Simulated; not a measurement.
Geometry relaxation of SnO2 (part 2 of 3)

The same run, continued: SnO2 (slab, 24 atoms in the cell); DFT PBE+D3(BJ), scalar-relativistic, plane waves, PAW, no spin polarisation; cutoff 420 eV, 3×2×1 k-mesh, Gaussian smearing of 0.05 eV. The structure derives from an entry of the Crystallography Open Database. The input holds or restrains some coordinates. It belongs to a series of runs on one base structure; here: clean slab, lower planes held.

Geometry of the input (Å; fractional positions):
```
6.4601  0.0000  0.0000
0.0000  6.7789  0.0000
0.0000  0.0000  22.0168
O  0.0000  0.0000  0.3634
O  0.5000  0.0000  0.3634
Sn 0.0000  0.5000  0.4230
Sn 0.5000  0.5000  0.4230
Sn 0.2500  0.0000  0.4230
Sn 0.7500  0.0000  0.4230
O  0.2500  0.3062  0.4230
O  0.7500  0.3062  0.4230
O  0.2500  0.6938  0.4230
O  0.7500  0.6938  0.4230
O  0.0000  0.0000  0.4827
O  0.5000  0.0000  0.4827
O  0.0000  0.5000  0.5173
O  0.5000  0.5000  0.5173
Sn 0.0000  0.0000  0.5770
Sn 0.5000  0.0000  0.5770
Sn 0.2500  0.5000  0.5770
Sn 0.7500  0.5000  0.5770
O  0.2500  0.8062  0.5770
O  0.7500  0.8062  0.5770
O  0.2500  0.1938  0.5770
O  0.7500  0.1938  0.5770
O  0.0000  0.5000  0.6366
O  0.5000  0.5000  0.6366
```

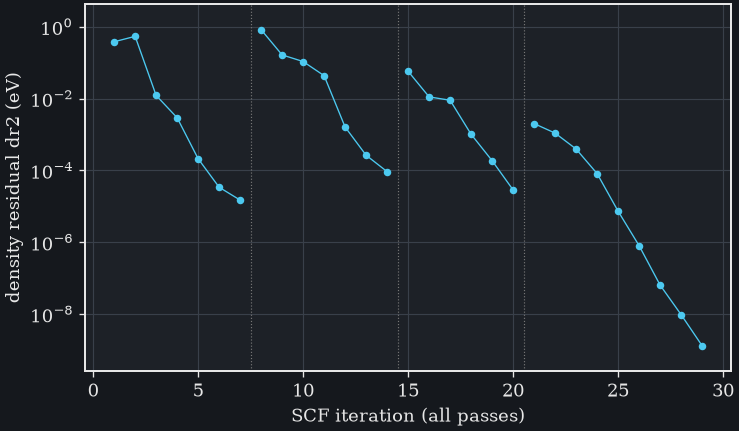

Fig. 1: Convergence of the self-consistent field: density residual dr2 against the SCF iteration. The dotted lines part the SCF passes of the relaxation: geometry steps, rejected trials and re-solves on a re-selected basis. The passes take 7, 7, 6 and 9 iterations.

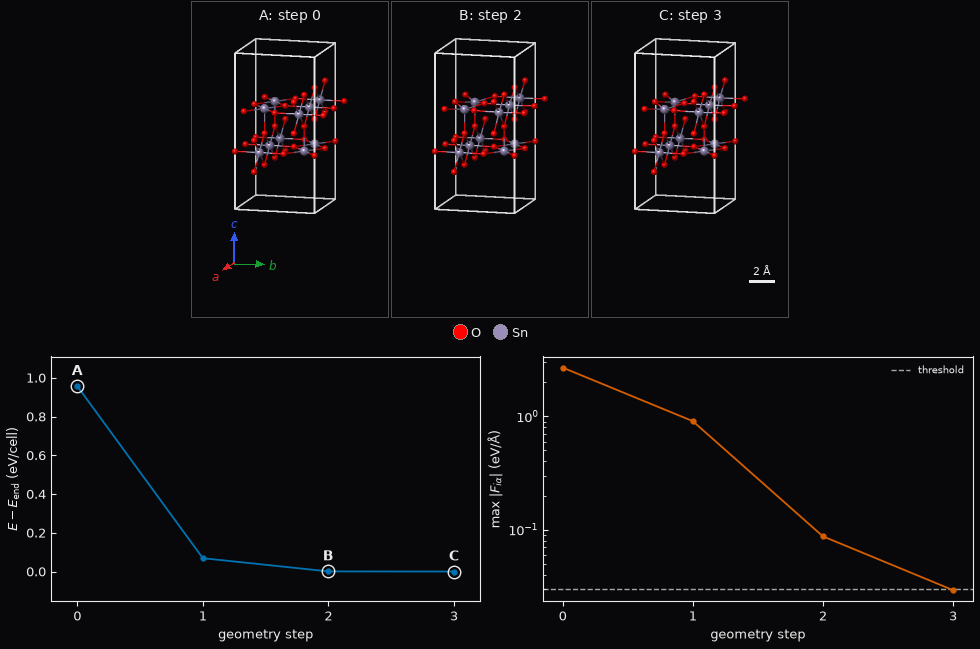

Fig. 2: Frames of the restrained relaxation (ball-and-stick view of the cell of the calculation, with the vacuum cut short (origin shifted), with bonded neighbours outside it, seen slightly off an axis) above the curves, on which the letters mark them (the first geometry is step 0 here and step 1 in the log).

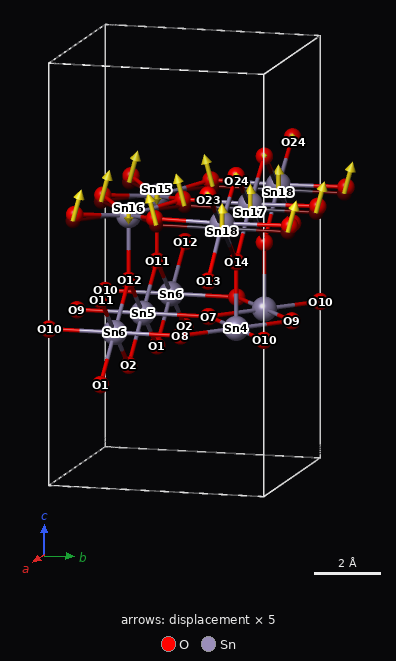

Fig. 3: Start (faint) and end (solid) with the displacements as yellow arrows, magnified 5 times (ball-and-stick view of the cell of the calculation, with the vacuum cut short (origin shifted), with bonded neighbours outside it, seen slightly off an axis). After 3 geometry steps the energy has fallen by 0.957 eV per cell of the calculation. The largest force component left free by the constraints goes from 2.7 to 0.029 eV/Å. The largest moves, 0.21 Å, are those of O19, O20, O21 and O22. By element the largest moves are O 0.21 Å, Sn 0.16 Å. The cell stays as it was. Among the contacts that change: O13–Sn17 2.082 → 2.195 Å, Sn17–O23 2.082 → 2.002 Å, O11–Sn15 2.076 → 2.007 Å, Sn17–O19 2.076 → 2.130 Å. Among the angles that change: O19–Sn15–O22 180.0° → 165.1°, O11–Sn15–O19 90.0° → 97.5°, O13–Sn18–O14 101.7° → 94.7°. (Atoms are counted from 1 in the order of the input.)

```
SCF converged after 9 iterations
Free energy (F): -57268.957876 eV
Harris-Foulkes:  -57268.957876 eV  (|F-HF|=1.11e-9)
Internal energy: -57268.957876 eV  (E = F + TS)
E sigma→0 (E₀):  -57268.957876 eV
Fermi energy:    -1.584029 eV
Dipole field:    D = -0.011641 V/Å  (p = -0.062025 e·Å, saw-weighted, corrected)
Work function:   Φ+ = 6.8620 eV   Φ− = 6.6057 eV
Levels:          The Fermi level and band energies are counted from a zero that moves with the ramp; work functions are not
--- Per-component energies (eV) ---
  E_band       = -2905.273495
  E_kinetic    = 4300.614696
  E_local      = -174467.772472  (includes V_loc(G=0)·N_el)
  E_nonlocal   = 532.723477
  E_hartree    = 86255.321541
  E_xc         = -4213.318022
  E_vxc        = -2245.318446  (∫ρ·V_xc dr)
  E_paw        = -35699.097006  (= ΣΔE_a)
  E_vpaw       = -3536.288231  (= ΣTr[D̂ρ^β])
  E_aug_tail   = 0.038817  (compensation charges beyond the density's cutoff)
  E_efield     = 0.000361  (sawtooth field / dipole correction)
  E_vefield    = 0.087809  (∫n·V_field dr)
  E_ewald      = 66026.057417
  E_disp       = -3.526684  (pairwise vdW)
  E_smearing   = -0.000000  (= −TS)
  E_closure    = 0.000000  (closes the sum)
  Σ components = -57268.957876   (vs F -57268.957876, Δ=0.00e0)
--- Forces (eV/Å), atoms counted from 1 ---
  atom   1  O      0.00000000     0.00000000     1.19188531
  atom   2  O      0.00000000     0.00000000     1.19188531
  atom   3  Sn    -0.00000000     0.00000000     2.44685189
  atom   4  Sn     0.00000000     0.00000000     2.44685189
  atom   5  Sn     0.00000000     0.00000000    -3.21337268
  atom   6  Sn     0.00000000    -0.00000000    -3.21337268
  atom   7  O      0.00000000     1.14342729    -0.74076080
  atom   8  O      0.00000000     1.14342729    -0.74076080
  atom   9  O      0.00000000    -1.14342729    -0.74076080
  atom  10  O     -0.00000000    -1.14342729    -0.74076080
  atom  11  O      0.00000000     0.00000000     1.06855128
  atom  12  O      0.00000000     0.00000000     1.06855128
  atom  13  O     -0.00000000     0.00000000     0.02925060
  atom  14  O     -0.00000000     0.00000000     0.02925060
  atom  15  Sn     0.00000000     0.00000000    -0.01400130
  atom  16  Sn    -0.00000000     0.00000000    -0.01400130
  atom  17  Sn     0.00000000     0.00000000    -0.01337447
  atom  18  Sn    -0.00000000     0.00000000    -0.01337447
  atom  19  O      0.00000000     0.00815131     0.00082450
  atom  20  O      0.00000000     0.00815131     0.00082450
  atom  21  O      0.00000000    -0.00815131     0.00082450
  atom  22  O      0.00000000    -0.00815131     0.00082450
  atom  23  O     -0.00000000     0.00000000    -0.01595564
  atom  24  O      0.00000000     0.00000000    -0.01595564
  max |Σ_I F_I| component: 7.52e-5 eV/Å
--- Band table (eV) ---
  k-point 0: bands = ["-23.8975", "-23.8492", "-23.7664", "-23.7289", "-23.4266", "-23.3869", "-23.2043", "-23.1976", "-23.1780", "-23.1588", "-23.1433", "-23.0936", "-23.0858", "-23.0677", "-23.0366", "-23.0269", "-22.9998", "-22.9934", "-22.9285", "-22.8293", "-22.7285", "-22.6179", "-22.5598", "-22.4196", "-22.4116", "-22.2043", "-22.0710", "-22.0095", "-21.9786", "-21.9779", "-21.9628", "-21.8862", "-21.8608", "-21.8094", "-21.7939", "-21.7710", "-21.7605", "-21.7559", "-21.6696", "-21.5889", "-20.9912", "-20.0692", "-20.0085", "-19.8816", "-19.7434", "-19.6377", "-19.3698", "-19.3527", "-18.6779", "-18.6694", "-18.3334", "-18.3098", "-17.7178", "-17.4097", "-16.7532", "-16.6206", "-9.9938", "-9.8876", "-9.8014", "-9.6022", "-9.2507", "-8.4821", "-7.6566", "-7.3947", "-6.9914", "-6.8485", "-6.5387", "-6.4634", "-6.2370", "-6.0182", "-5.9381", "-5.8969", "-5.6503", "-5.4258", "-5.4194", "-5.1843", "-5.1800", "-5.0957", "-4.9529", "-4.9089", "-4.8909", "-4.6589", "-4.2977", "-4.1974", "-4.1526", "-4.0648", "-4.0483", "-4.0414", "-4.0380", "-3.7607", "-3.7119", "-3.6888", "-3.4490", "-3.0666", "-2.9956", "-2.6385", "-2.5713", "-2.5483", "-2.3781", "-2.3148", "-2.1484", "-2.0679", "-1.8800", "-1.8341", "-1.3444", "-0.4854", "0.3308", "1.7318", "1.9795", "2.0986", "2.7608", "3.4134", "3.5992", "3.9627", "4.0742", "4.1227", "4.1695", "4.4903", "4.5779", "4.9514", "5.1765", "5.8365", "5.9578", "6.0076", "6.5510", "6.6829", "6.9751", "7.2446"]
  k-point 1: bands = ["-23.9660", "-23.7998", "-23.7767", "-23.7407", "-23.4267", "-23.3878", "-23.2031", "-23.1967", "-23.1781", "-23.1588", "-23.1434", "-23.0936", "-23.0860", "-23.0595", "-23.0356", "-23.0323", "-23.0007", "-22.9932", "-22.9285", "-22.8297", "-22.7593", "-22.6177", "-22.4543", "-22.4115", "-22.3202", "-22.0734", "-22.0284", "-22.0095", "-21.9790", "-21.9764", "-21.9627", "-21.8880", "-21.8564", "-21.8055", "-21.7939", "-21.7714", "-21.7595", "-21.7557", "-21.6709", "-21.5849", "-20.8621", "-20.5956", "-20.3483", "-20.1088", "-19.9639", "-19.7658", "-19.3646", "-18.8907", "-18.6761", "-18.3608", "-18.3525", "-18.0770", "-17.6050", "-17.3684", "-16.7525", "-16.6207", "-9.8550", "-9.7605", "-9.2577", "-9.1991", "-9.1164", "-8.5105", "-7.9837", "-7.7799", "-7.6315", "-7.4799", "-7.4290", "-7.1228", "-6.1592", "-6.0981", "-5.9405", "-5.9167", "-5.8556", "-5.8473", "-5.6750", "-5.3910", "-5.2264", "-4.8724", "-4.6817", "-4.5889", "-4.4460", "-4.3408", "-4.2627", "-4.2435", "-4.1859", "-4.1396", "-4.0067", "-3.6787", "-3.6221", "-3.6053", "-3.5567", "-3.2705", "-3.1956", "-3.1400", "-2.6509", "-2.6145", "-2.5599", "-2.5308", "-2.3651", "-2.3600", "-2.2953", "-2.0973", "-2.0882", "-1.8625", "-0.6965", "-0.1302", "0.4083", "1.7472", "1.7669", "1.8178", "3.5574", "3.6557", "3.7196", "3.8460", "4.1022", "4.3302", "4.4087", "4.6892", "4.7589", "4.7629", "4.8491", "5.0667", "5.7906", "5.8291", "6.2330", "6.3069", "6.6000", "6.6096"]
  k-point 2: bands = ["-23.7537", "-23.7272", "-23.6623", "-23.5870", "-23.4916", "-23.4842", "-23.4144", "-23.2543", "-23.1676", "-23.1571", "-23.1549", "-23.1472", "-23.1149", "-23.0784", "-23.0484", "-23.0405", "-23.0074", "-22.9978", "-22.9511", "-22.9016", "-22.6662", "-22.5883", "-22.5152", "-22.3646", "-22.3168", "-22.2115", "-22.2004", "-22.0162", "-21.9850", "-21.9746", "-21.9668", "-21.9557", "-21.9104", "-21.8824", "-21.7838", "-21.7673", "-21.7599", "-21.7382", "-21.6932", "-21.6617", "-20.8103", "-20.3440", "-19.9969", "-19.8521", "-19.6519", "-19.2859", "-19.2511", "-19.1645", "-18.9956", "-18.6299", "-18.5096", "-18.3092", "-17.5220", "-17.2443", "-17.0177", "-16.8489", "-9.9778", "-9.8670", "-9.6422", "-9.1565", "-8.8494", "-8.2847", "-8.1456", "-6.8616", "-6.8323", "-6.7607", "-6.4431", "-6.3245", "-6.2950", "-6.1570", "-5.9377", "-5.7361", "-5.7240", "-5.7069", "-5.6519", "-5.5894", "-5.3234", "-5.1878", "-5.0385", "-5.0156", "-4.9825", "-4.8783", "-4.7439", "-4.6343", "-4.4585", "-4.4191", "-4.0949", "-3.9717", "-3.8751", "-3.6999", "-3.6707", "-3.5753", "-3.3834", "-3.2791", "-2.9672", "-2.9048", "-2.5683", "-2.5330", "-2.4830", "-2.3664", "-2.0171", "-2.0119", "-1.8552", "-1.8279", "-0.6315", "0.1394", "0.1970", "1.3436", "2.3860", "2.4929", "2.7669", "3.0445", "4.2845", "4.4183", "4.4998", "4.5562", "4.6978", "4.8733", "4.9923", "5.4344", "5.5932", "5.7604", "6.0339", "6.1345", "6.2008", "6.2076", "6.2204", "6.7036"]
  k-point 3: bands = ["-23.8206", "-23.6828", "-23.6418", "-23.6331", "-23.4786", "-23.4697", "-23.4609", "-23.2861", "-23.1673", "-23.1572", "-23.1549", "-23.1472", "-23.1149", "-23.0758", "-23.0449", "-23.0338", "-23.0075", "-22.9979", "-22.9508", "-22.9006", "-22.6168", "-22.5300", "-22.3904", "-22.3309", "-22.3061", "-22.2173", "-22.0920", "-22.0086", "-21.9866", "-21.9748", "-21.9668", "-21.9547", "-21.9105", "-21.8825", "-21.7778", "-21.7676", "-21.7599", "-21.7377", "-21.6936", "-21.6617", "-20.6389", "-20.5237", "-20.4064", "-20.2850", "-19.7972", "-19.4902", "-19.4791", "-18.9340", "-18.7330", "-18.4722", "-18.2518", "-18.1278", "-17.4122", "-17.2041", "-16.9768", "-16.8286", "-9.5812", "-9.5013", "-9.2618", "-9.2464", "-8.7001", "-8.2011", "-7.9732", "-7.7846", "-7.6527", "-7.5456", "-6.9492", "-6.8370", "-6.7483", "-6.6042", "-6.4683", "-6.2008", "-5.9732", "-5.6728", "-5.5276", "-5.3811", "-5.3516", "-5.3160", "-4.8643", "-4.5451", "-4.4504", "-4.3288", "-4.2881", "-4.2184", "-4.1061", "-4.1015", "-4.0766", "-3.9006", "-3.5794", "-3.5729", "-3.3809", "-3.3093", "-3.2448", "-3.1750", "-3.0467", "-2.8957", "-2.5561", "-2.4750", "-2.4678", "-2.3270", "-2.1831", "-2.1571", "-1.9853", "-1.9134", "-0.4130", "0.1312", "0.3871", "1.3573", "2.3742", "2.4390", "3.2832", "3.4823", "4.2919", "4.4299", "4.5366", "4.7629", "4.7643", "4.7654", "5.1835", "5.4542", "5.5511", "5.5791", "5.9927", "6.0540", "6.0674", "6.1945", "6.6269", "6.6455"]
```

Timing: a run of the PBE+D3(BJ) relaxation behind this (24 atoms in its input) took 55 s of wall time on 4 threads of Intel Xeon Platinum 8488C (Sapphire Rapids), with a peak memory of 2.1 GiB. Launch command: `dft run input.yaml --threads 4 --pin off --max-ram 10240MiB --backend cpu --events-out ev --progress --plain --runs-dir out`. The host was shared, so the time is rough. The program was a development build.
